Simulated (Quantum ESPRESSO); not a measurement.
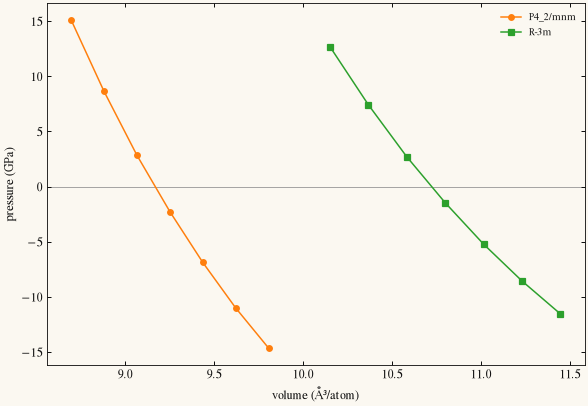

How it was computed, with Quantum ESPRESSO 7.5: plane-wave DFT, collinear spins; energies at scaled volumes of the given cell, shape and fractions fixed, counted from the fit's minimum, third-order Birch-Murnaghan fit. Level: PBEsol, collinear spin.

- occupations: Fermi–Dirac
- smearing width: 0.05 eV
- potentials: GBRV 1.5 PBEsol
- wave cutoff: 612.3 eV
- density cutoff: 4898 eV

**Figure.** Pressure against volume, with one curve for each structure, for MnO₂.

Settings that differ: P4_2/mnm: k mesh 6×6×9; R-3m: k mesh 11×11×11.

The fitted equilibrium volumes, smallest first, are P4_2/mnm 9.179, R-3m 10.732 Å³/atom. The fitted bulk moduli, smallest first, are R-3m 204.8, P4_2/mnm 253.5 GPa. For P4_2/mnm, the pressure falls from 15.12 GPa at volume 8.6977 Å³/atom to −14.65 GPa at 9.8080 Å³/atom, and changes sign near 9.17 Å³/atom. For R-3m, the pressure falls from 12.70 GPa at volume 10.15 Å³/atom to −11.55 GPa at 11.45 Å³/atom, and changes sign near 10.72 Å³/atom.

Limits of the calculation: the atomic fractions, and in a volume scan the shape, are frozen while scaling, which makes layered, chain and framework solids too stiff.

Time and hardware: of two timed runs behind this (PBEsol equation of state; inputs of 3 to 6 atoms), the shorter took 7.5 min of wall time and the longer 17 min, on 2 MPI ranks of Arm Neoverse V2 or Intel Xeon Platinum 8488C (Sapphire Rapids). Launch command: `OMP_NUM_THREADS=1 mpirun -n 2 pw.x -nk 2 -in pw.in > pw.out`. The hosts were shared with other jobs, which can slow a run.
